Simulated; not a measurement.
**Density-of-states calculation, with input and output: Ca2Cu6P5 (part 2 of 2)**

The same run, continued: Ca2Cu6P5 (I4/mmm, 13 atoms in the cell); DFT PBE, spin-orbit coupling, plane waves, PAW; cutoff 420 eV, 8×8×8 k-mesh, Gaussian smearing of 0.05 eV. The structure derives from a Materials Project entry.

Geometry of the input (Å; fractional positions):
```
-2.0087  2.0087  12.3239
2.0087  -2.0087  12.3239
2.0087  2.0087  -12.3239
Ca 0.6489  0.6489  0.0000
Ca 0.3511  0.3511  0.0000
Cu 0.7500  0.2500  0.5000
Cu 0.9463  0.4463  0.5000
Cu 0.4463  0.9463  0.5000
Cu 0.0537  0.5537  0.5000
Cu 0.5537  0.0537  0.5000
Cu 0.2500  0.7500  0.5000
P  0.8024  0.8024  0.0000
P  0.5000  0.5000  0.0000
P  0.1976  0.1976  0.0000
P  0.8944  0.8944  0.0000
P  0.1056  0.1056  0.0000
```

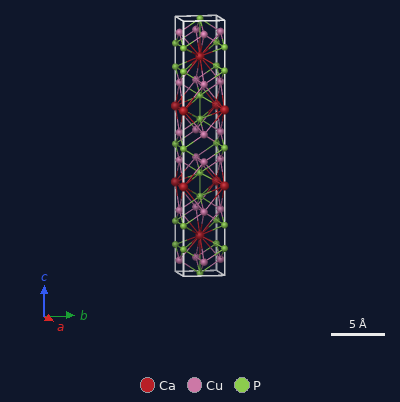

The structure as given in the input (ball-and-stick view of the cell 2 times as large as that of the calculation, set on its symmetry axes, seen slightly off an axis).

**The program's output, continued**
```
--- Forces (eV/Å), atoms counted from 1 ---
  atom   1  Ca    -0.00000000     0.00000000     0.00805518
  atom   2  Ca     0.00000000     0.00000000    -0.00805518
  atom   3  Cu    -0.00000000    -0.00000000    -0.00000000
  atom   4  Cu     0.00000000    -0.00000000    -0.00847598
  atom   5  Cu    -0.00000000     0.00000000    -0.00847598
  atom   6  Cu    -0.00000000     0.00000000     0.00847598
  atom   7  Cu     0.00000000     0.00000000     0.00847598
  atom   8  Cu     0.00000000    -0.00000000     0.00000000
  atom   9  P      0.00000000     0.00000000    -0.00264938
  atom  10  P      0.00000000    -0.00000000    -0.00000000
  atom  11  P     -0.00000000     0.00000000     0.00264938
  atom  12  P      0.00000000     0.00000000     0.01169465
  atom  13  P     -0.00000000    -0.00000000    -0.01169465
  max |Σ_I F_I| component: 8.67e-18 eV/Å
--- Stress (GPa, compression-positive) ---
       -0.028833      -0.000000      -0.000000
       -0.000000      -0.028833       0.000000
       -0.000000       0.000000      -0.013776
  P = ⅓ Tr σ = -0.0238 GPa (-0.238 kbar)
--- Band table (eV; the first three rows and the last of 59) ---
  k-point 0: bands = ["-100.8832", "-100.8832", "-100.8813", "-100.8813", "-100.5252", "-100.5252", "-100.5238", "-100.5238", "-100.5233", "-100.5233", "-100.5219", "-100.5219", "-60.0212", "-60.0212", "-60.0134", "-60.0134", "-59.6676", "-59.6676", "-59.6630", "-59.6630", "-59.6600", "-59.6600", "-59.6552", "-59.6552", "-57.4280", "-57.4280", "-57.4265", "-57.4265", "-57.4247", "-57.4247", "-57.4111", "-57.4111", "-57.0851", "-57.0851", "-57.0830", "-57.0830", "-57.0741", "-57.0741", "-57.0734", "-57.0734",
      "-57.0633", "-57.0633", "-57.0615", "-57.0615", "-57.0502", "-57.0502", "-57.0492", "-57.0492", "-28.5299", "-28.5299", "-28.5298", "-28.5298", "-9.8369", "-9.8369", "-9.8350", "-9.8350", "-9.4716", "-9.4716", "-9.4678", "-9.4678", "-9.4521", "-9.4521", "-9.4520", "-9.4520", "-1.0580", "-1.0580", "-0.5582", "-0.5582", "0.1698", "0.1698", "1.7197", "1.7197", "2.1391", "2.1391", "5.6730", "5.6730", "5.9128", "5.9128", "6.8819", "6.8819",
      "7.4289", "7.4289", "7.4769", "7.4769", "7.5677", "7.5677", "7.6205", "7.6205", "7.9295", "7.9295", "7.9381", "7.9381", "8.1468", "8.1468", "8.3160", "8.3160", "8.3340", "8.3340", "8.3642", "8.3642", "8.4141", "8.4141", "8.4533", "8.4533", "8.4628", "8.4628", "8.5109", "8.5109", "8.5172", "8.5172", "8.6112", "8.6112", "8.7449", "8.7449", "8.9592", "8.9592", "9.3397", "9.3397", "9.3837", "9.3837",
      "9.5182", "9.5182", "9.5454", "9.5454", "9.7104", "9.7104", "9.7115", "9.7115", "9.7643", "9.7643", "9.7650", "9.7650", "9.8206", "9.8206", "9.8843", "9.8843", "9.9135", "9.9135", "10.0596", "10.0596", "10.0631", "10.0631", "10.1163", "10.1163", "10.1301", "10.1301", "11.3305", "11.3305", "11.3687", "11.3687", "11.9341", "11.9341", "11.9570", "11.9570", "12.4661", "12.4661", "12.5024", "12.5024", "12.5497", "12.5497",
      "13.2469", "13.2469", "13.6320", "13.6320", "13.6338", "13.6338", "13.8175", "13.8175", "14.2733", "14.2733", "14.3527", "14.3527", "15.0886", "15.0886", "15.4067", "15.4067", "15.4688", "15.4688", "15.6381", "15.6381", "15.6627", "15.6627", "16.1440", "16.1440", "16.2000", "16.2000", "16.2104", "16.2104", "16.3241", "16.3241", "16.8494", "16.8494"]
  k-point 1: bands = ["-100.8830", "-100.8830", "-100.8814", "-100.8814", "-100.5250", "-100.5250", "-100.5236", "-100.5236", "-100.5234", "-100.5234", "-100.5221", "-100.5221", "-60.0206", "-60.0206", "-60.0140", "-60.0140", "-59.6671", "-59.6671", "-59.6625", "-59.6625", "-59.6606", "-59.6606", "-59.6558", "-59.6558", "-57.4280", "-57.4280", "-57.4252", "-57.4252", "-57.4250", "-57.4250", "-57.4122", "-57.4122", "-57.0850", "-57.0850", "-57.0830", "-57.0830", "-57.0742", "-57.0742", "-57.0728", "-57.0728",
      "-57.0624", "-57.0624", "-57.0610", "-57.0610", "-57.0511", "-57.0511", "-57.0503", "-57.0503", "-28.5287", "-28.5287", "-28.5286", "-28.5286", "-9.8431", "-9.8431", "-9.8415", "-9.8415", "-9.4736", "-9.4736", "-9.4705", "-9.4705", "-9.4647", "-9.4647", "-9.4644", "-9.4644", "-0.8791", "-0.8791", "-0.4327", "-0.4327", "0.3452", "0.3452", "1.7794", "1.7794", "2.1947", "2.1947", "5.7302", "5.7302", "6.0294", "6.0294", "6.8627", "6.8627",
      "7.2098", "7.2098", "7.3804", "7.3804", "7.4154", "7.4154", "7.5294", "7.5294", "7.6066", "7.6066", "7.7548", "7.7548", "7.9826", "7.9826", "8.1946", "8.1946", "8.2289", "8.2289", "8.2592", "8.2592", "8.3396", "8.3396", "8.4793", "8.4793", "8.4854", "8.4854", "8.5946", "8.5946", "8.6834", "8.6834", "8.7585", "8.7585", "8.8757", "8.8757", "8.9688", "8.9688", "9.2199", "9.2199", "9.2408", "9.2408",
      "9.3515", "9.3515", "9.4218", "9.4218", "9.4585", "9.4585", "9.5259", "9.5259", "9.5589", "9.5589", "9.6358", "9.6358", "9.6723", "9.6723", "9.7221", "9.7221", "9.8981", "9.8981", "9.9396", "9.9396", "10.0216", "10.0216", "10.1041", "10.1041", "10.3347", "10.3347", "10.9460", "10.9460", "11.1819", "11.1819", "11.2245", "11.2245", "11.5632", "11.5632", "12.3419", "12.3419", "12.5015", "12.5015", "12.9172", "12.9172",
      "13.4311", "13.4311", "13.5771", "13.5771", "14.1983", "14.1983", "14.3783", "14.3783", "14.9154", "14.9154", "15.2239", "15.2239", "15.4173", "15.4173", "15.4647", "15.4647", "15.5217", "15.5217", "15.6679", "15.6679", "15.9917", "15.9917", "16.0880", "16.0880", "16.1298", "16.1298", "16.1831", "16.1831", "16.2340", "16.2340", "16.6855", "16.6855"]
  k-point 2: bands = ["-100.8827", "-100.8827", "-100.8818", "-100.8818", "-100.5247", "-100.5247", "-100.5237", "-100.5237", "-100.5233", "-100.5233", "-100.5224", "-100.5224", "-60.0192", "-60.0192", "-60.0153", "-60.0153", "-59.6658", "-59.6658", "-59.6619", "-59.6619", "-59.6611", "-59.6611", "-59.6572", "-59.6572", "-57.4284", "-57.4284", "-57.4261", "-57.4261", "-57.4215", "-57.4215", "-57.4144", "-57.4144", "-57.0854", "-57.0854", "-57.0827", "-57.0827", "-57.0753", "-57.0753", "-57.0712", "-57.0712",
      "-57.0600", "-57.0600", "-57.0600", "-57.0600", "-57.0528", "-57.0528", "-57.0525", "-57.0525", "-28.5258", "-28.5258", "-28.5258", "-28.5258", "-9.8573", "-9.8573", "-9.8563", "-9.8563", "-9.4929", "-9.4929", "-9.4926", "-9.4926", "-9.4749", "-9.4749", "-9.4727", "-9.4727", "-0.4688", "-0.4688", "-0.1881", "-0.1881", "0.8048", "0.8048", "1.9606", "1.9606", "2.3467", "2.3467", "5.7585", "5.7585", "6.3296", "6.3296", "6.6303", "6.6303",
      "6.8090", "6.8090", "6.8282", "6.8282", "6.9024", "6.9024", "6.9473", "6.9473", "7.6085", "7.6085", "7.6459", "7.6459", "7.7267", "7.7267", "8.0634", "8.0634", "8.1850", "8.1850", "8.2787", "8.2787", "8.4122", "8.4122", "8.5730", "8.5730", "8.6112", "8.6112", "8.7455", "8.7455", "8.7911", "8.7911", "8.8643", "8.8643", "8.8826", "8.8826", "8.9231", "8.9231", "9.0066", "9.0066", "9.0703", "9.0703",
      "9.1244", "9.1244", "9.2025", "9.2025", "9.2642", "9.2642", "9.3290", "9.3290", "9.3588", "9.3588", "9.4114", "9.4114", "9.5388", "9.5388", "9.6460", "9.6460", "9.6883", "9.6883", "9.7989", "9.7989", "9.8269", "9.8269", "10.0773", "10.0773", "10.1863", "10.1863", "10.6112", "10.6112", "10.6324", "10.6324", "10.8060", "10.8060", "11.1490", "11.1490", "11.4499", "11.4499", "11.7149", "11.7149", "11.7745", "11.7745",
      "13.7564", "13.7564", "14.2732", "14.2732", "14.7027", "14.7027", "15.1283", "15.1283", "15.2775", "15.2775", "15.3400", "15.3400", "15.4298", "15.4298", "15.4595", "15.4595", "15.8445", "15.8445", "16.2342", "16.2342", "16.2838", "16.2838", "16.5849", "16.5849", "17.1660", "17.1660", "17.1831", "17.1831", "17.2750", "17.2750", "17.5581", "17.5581"]
  k-point 58: bands = ["-100.8832", "-100.8832", "-100.8813", "-100.8813", "-100.5251", "-100.5251", "-100.5238", "-100.5238", "-100.5233", "-100.5233", "-100.5219", "-100.5219", "-60.0212", "-60.0212", "-60.0134", "-60.0134", "-59.6677", "-59.6677", "-59.6630", "-59.6630", "-59.6600", "-59.6600", "-59.6552", "-59.6552", "-57.4280", "-57.4280", "-57.4265", "-57.4265", "-57.4247", "-57.4247", "-57.4111", "-57.4111", "-57.0851", "-57.0851", "-57.0830", "-57.0830", "-57.0740", "-57.0740", "-57.0734", "-57.0734",
      "-57.0633", "-57.0633", "-57.0615", "-57.0615", "-57.0502", "-57.0502", "-57.0492", "-57.0492", "-28.5299", "-28.5299", "-28.5298", "-28.5298", "-9.8369", "-9.8369", "-9.8350", "-9.8350", "-9.4715", "-9.4715", "-9.4680", "-9.4680", "-9.4521", "-9.4521", "-9.4520", "-9.4520", "-0.9753", "-0.9753", "-0.7486", "-0.7486", "0.4685", "0.4685", "1.2235", "1.2235", "2.5253", "2.5253", "5.2375", "5.2375", "6.3526", "6.3526", "6.8052", "6.8052",
      "7.4483", "7.4483", "7.4971", "7.4971", "7.5268", "7.5268", "7.5762", "7.5762", "8.0514", "8.0514", "8.0795", "8.0795", "8.1020", "8.1020", "8.1574", "8.1574", "8.1607", "8.1607", "8.3784", "8.3784", "8.4151", "8.4151", "8.4584", "8.4584", "8.5215", "8.5215", "8.5346", "8.5346", "8.5430", "8.5430", "8.6251", "8.6251", "8.7160", "8.7160", "9.0007", "9.0007", "9.3397", "9.3397", "9.4012", "9.4012",
      "9.5181", "9.5181", "9.5526", "9.5526", "9.6994", "9.6994", "9.7200", "9.7200", "9.7518", "9.7518", "9.7665", "9.7665", "9.7781", "9.7781", "9.8552", "9.8552", "10.0783", "10.0783", "10.0913", "10.0913", "10.1312", "10.1312", "10.1342", "10.1342", "10.1924", "10.1924", "11.0315", "11.0315", "11.0600", "11.0600", "11.8794", "11.8794", "12.4438", "12.4438", "12.5130", "12.5130", "12.5904", "12.5904", "12.6028", "12.6028",
      "13.0456", "13.0456", "13.0631", "13.0631", "13.6648", "13.6648", "14.1688", "14.1688", "14.1689", "14.1689", "14.1807", "14.1807", "15.3800", "15.3800", "15.5434", "15.5434", "15.6372", "15.6372", "15.6636", "15.6636", "15.6699", "15.6699", "16.0068", "16.0068", "16.3138", "16.3138", "16.4896", "16.4896", "16.8547", "16.8547", "16.8881", "16.8881"]
--- Löwdin populations: 13 sites ---
  site symbol       q [e]
     0     Ca      8.4071
     1     Ca      8.4071
     2     Cu     18.4660
     3     Cu     18.4447
     4     Cu     18.4447
     5     Cu     18.4447
     6     Cu     18.4447
     7     Cu     18.4660
     8      P      5.8418
     9      P      6.0125
    10      P      5.8418
    11      P      5.8226
    12      P      5.8226
  spilling = 0.013421 (of n_electrons = 159.000000)
```

**File populations.tsv**
```
# site	symbol	l	j	q
# orbitals = lowdin
# n_electrons = 159.000000
# spilling = 0.013421
0	Ca	0_3S	0.5	1.989104
0	Ca	0_4S	0.5	0.425168
0	Ca	1_3P	0.5	1.997666
0	Ca	1_3P	1.5	3.995140
1	Ca	0_3S	0.5	1.989104
1	Ca	0_4S	0.5	0.425168
1	Ca	1_3P	0.5	1.997666
1	Ca	1_3P	1.5	3.995140
2	Cu	0_3S	0.5	1.995097
2	Cu	0_4S	0.5	0.715551
2	Cu	1_3P	0.5	1.999402
2	Cu	1_3P	1.5	3.998712
2	Cu	2_3D	1.5	3.911440
2	Cu	2_3D	2.5	5.845831
3	Cu	0_3S	0.5	1.995222
3	Cu	0_4S	0.5	0.695182
3	Cu	1_3P	0.5	1.999463
3	Cu	1_3P	1.5	3.998838
3	Cu	2_3D	1.5	3.911293
3	Cu	2_3D	2.5	5.844660
4	Cu	0_3S	0.5	1.995222
4	Cu	0_4S	0.5	0.695182
4	Cu	1_3P	0.5	1.999463
4	Cu	1_3P	1.5	3.998838
4	Cu	2_3D	1.5	3.911293
4	Cu	2_3D	2.5	5.844660
5	Cu	0_3S	0.5	1.995222
5	Cu	0_4S	0.5	0.695182
5	Cu	1_3P	0.5	1.999463
5	Cu	1_3P	1.5	3.998838
5	Cu	2_3D	1.5	3.911293
5	Cu	2_3D	2.5	5.844660
6	Cu	0_3S	0.5	1.995222
6	Cu	0_4S	0.5	0.695182
6	Cu	1_3P	0.5	1.999463
6	Cu	1_3P	1.5	3.998838
6	Cu	2_3D	1.5	3.911293
6	Cu	2_3D	2.5	5.844660
7	Cu	0_3S	0.5	1.995097
7	Cu	0_4S	0.5	0.715551
7	Cu	1_3P	0.5	1.999402
7	Cu	1_3P	1.5	3.998712
7	Cu	2_3D	1.5	3.911440
7	Cu	2_3D	2.5	5.845831
8	P	0_3S	0.5	1.618616
8	P	1_3P	0.5	1.408196
8	P	1_3P	1.5	2.815013
9	P	0_3S	0.5	1.627025
9	P	1_3P	0.5	1.458656
9	P	1_3P	1.5	2.926784
10	P	0_3S	0.5	1.618616
10	P	1_3P	0.5	1.408196
10	P	1_3P	1.5	2.815013
11	P	0_3S	0.5	1.618806
11	P	1_3P	0.5	1.402018
11	P	1_3P	1.5	2.801753
12	P	0_3S	0.5	1.618806
12	P	1_3P	0.5	1.402018
12	P	1_3P	1.5	2.801753
```

**Key numbers**

```json
{"quantity": "outcome", "value": "converged"}
{"quantity": "space group (tolerance 0.01 Å)", "value": "I4/mmm (139)"}
{"quantity": "electrons treated", "value": "159"}
{"quantity": "free energy", "value": "−47171.7100 eV"}
{"quantity": "Fermi energy", "value": "12.609 eV"}
{"quantity": "gap on the k-point mesh", "value": "none (metallic)"}
{"quantity": "net moment of the cell", "value": "0.00 μB"}
{"quantity": "integrated absolute moment", "value": "0.00 μB"}
{"quantity": "pressure", "value": "−0.02 GPa"}
{"quantity": "largest force (length of the vector)", "value": "0.012 eV/Å"}
{"quantity": "hardware", "value": "8 threads of Intel Xeon (Granite Rapids), 192 GiB of memory available, shared host"}
{"quantity": "wall time", "value": "1.8 min (CPU time 14 min)"}
{"quantity": "peak memory", "value": "5.6 GiB"}
```
